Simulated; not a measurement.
# TiGa15As16 (cell charge +1, with a compensating background) (cell with a defect): what the fields show

```
Ti Ga As
1.0
     5.65786    5.65786   -5.65786
    -5.65786   -5.65786   -5.65786
    -5.65786    5.65786    5.65786
Ti Ga As
1 15 16
Direct
  0.25000 0.50000 0.25000
  0.50291 0.24987 0.25000
  0.75000 0.00000 0.25000
  0.75000 0.50000 0.75000
  0.99987 0.50000 0.50291
  0.25000 0.24987 0.50291
  0.50013 0.00304 0.50013
  0.75304 0.75013 0.50013
  0.99987 0.75291 0.25000
  0.50291 0.50000 0.99987
  0.74696 0.24709 0.99709
  0.99709 0.24709 0.74696
  0.25000 0.00000 0.75000
  0.50013 0.75013 0.75304
  0.99709 0.99696 0.99709
  0.25000 0.75291 0.99987
  0.25000 0.50000 0.99855
  0.49931 0.24956 0.99956
  0.75025 0.00025 0.00069
  0.74975 0.50000 0.50044
  0.99855 0.50000 0.25000
  0.25000 0.24855 0.25000
  0.50044 0.99975 0.25000
  0.74975 0.75044 0.25000
  0.99956 0.74931 0.99956
  0.50044 0.50000 0.74975
  0.75025 0.25069 0.75025
  0.99956 0.24956 0.49931
  0.25000 0.99975 0.50044
  0.50145 0.75145 0.50145
  0.00069 0.00025 0.75025
  0.25000 0.75044 0.74975
```

Computed without spin polarisation.

Level of theory: DFT PBEsol, scalar-relativistic, plane waves, PAW.

In a PAW calculation such maps are meaningful between the atoms, not at the nuclei.

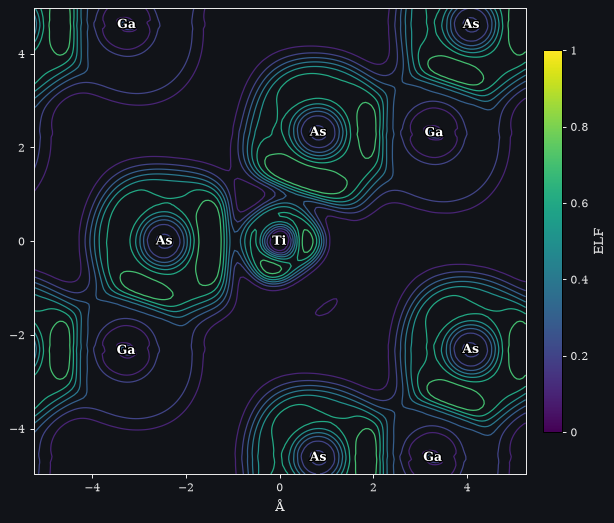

Figure 1. ELF on the (011̄) plane of the calculation cell.

### What do the fields say about this system?

- The plane passes through Ti, Ga and As nuclei.
- Ga–As (2.44 Å): the ELF peaks at about 0.75 between the atoms; a shared electron pair.
- Ti–As (2.46 Å): the ELF peaks at about 0.80 between the atoms.
- The features right at Ti lie inside the PAW spheres, where the map follows smoothed inner orbitals and isn't to be read closely.

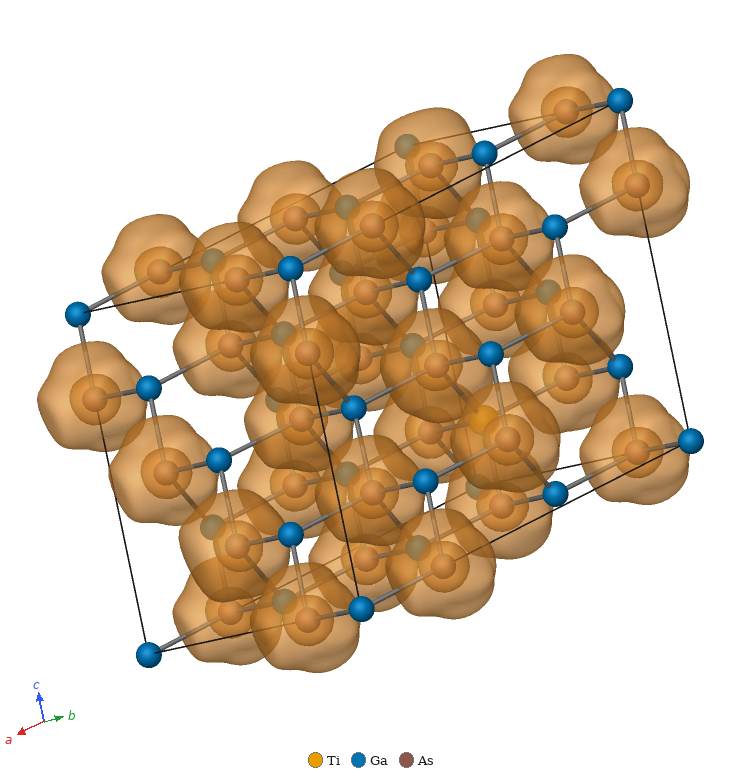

Figure 2. Isosurface of the ELF at 0.55 (orange), seen at an oblique angle. Core shells and regions of very low density are left out. Sticks mark near contacts.

### What do the ELF domains correspond to?

The surface consists of 16 regions on As in which the atom's valence shell and bonds are merged, counted in one cell of 32 atoms. Any copies at cell faces, edges or corners count once.

### Does the calculation make it a metal, or give it a gap?

It is gapped, with a Kohn–Sham gap of 1.1 eV at the computed k-points, an upper bound to the gap of this method.

The PBEsol relaxation behind this (32 atoms in its input) took 41 s on 8 threads of Arm Neoverse V1, with a peak memory of 2.3 GiB. Command: `dft run input.yaml --threads 8 --pin off --max-ram 16384MiB --backend cpu --events-out ev --progress --plain --runs-dir out`. The host was shared, and the program was a development build.
